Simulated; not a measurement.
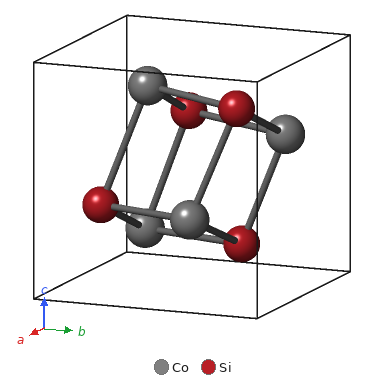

System: CoSi, space group P2_13 (No. 198). The picture shows the conventional cell.

Starting cell:
```yaml
crystal:
  lattice:
    - [4.43800, 0.00000, 0.00000]
    - [0.00000, 4.43800, 0.00000]
    - [0.00000, 0.00000, 4.43800]
  atoms:
    - { symbol: Co, position: [0.14000, 0.14000, 0.14000] }
    - { symbol: Co, position: [0.36000, 0.86000, 0.64000] }
    - { symbol: Co, position: [0.64000, 0.36000, 0.86000] }
    - { symbol: Co, position: [0.86000, 0.64000, 0.36000] }
    - { symbol: Si, position: [0.84300, 0.84300, 0.84300] }
    - { symbol: Si, position: [0.65700, 0.15700, 0.34300] }
    - { symbol: Si, position: [0.34300, 0.65700, 0.15700] }
    - { symbol: Si, position: [0.15700, 0.34300, 0.65700] }
```

How it was computed, with an electronic-structure code: volume and cell lengths of one structure relaxed by several density functionals; plane waves with PAW datasets, Γ-centred k mesh. All runs: no spin polarisation.

- occupations: Gaussian
- smearing width: 0.1 eV

The space group named is that of the starting cell.

What does the calculation give for the volume by functional? The cases: PBE; PBE+D3(BJ); PBEsol.

PBE+D3(BJ) gives 10.512 Å³/atom, PBEsol 10.546 Å³/atom and PBE 10.874 Å³/atom.

```json
{"functional": "PBE", "volume (Å³/atom)": "10.874"}
{"functional": "PBE+D3(BJ)", "volume (Å³/atom)": "10.512"}
{"functional": "PBEsol", "volume (Å³/atom)": "10.546"}
```

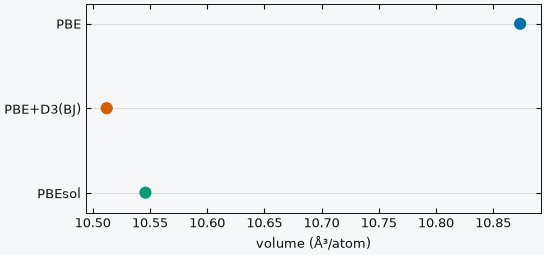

Limits of the calculation: no spin polarisation, a magnetic state may lie lower.

Wall times with 8 atoms in the input, where recorded: PBE cell relaxation, 45 s on 2 threads of Intel Xeon Platinum 8375C (Ice Lake); PBEsol cell relaxation, 64 s on 2 threads of Arm Neoverse V1; PBE+D3(BJ) cell relaxation, 72 s on 2 threads of Arm Neoverse V1. Launch command: `dft run input.yaml --threads 2 --pin off --max-ram 5120MiB --backend cpu --events-out ev --progress --plain --runs-dir out`. Each time covers all that its run computed. The hosts were shared, and the program was a development build.
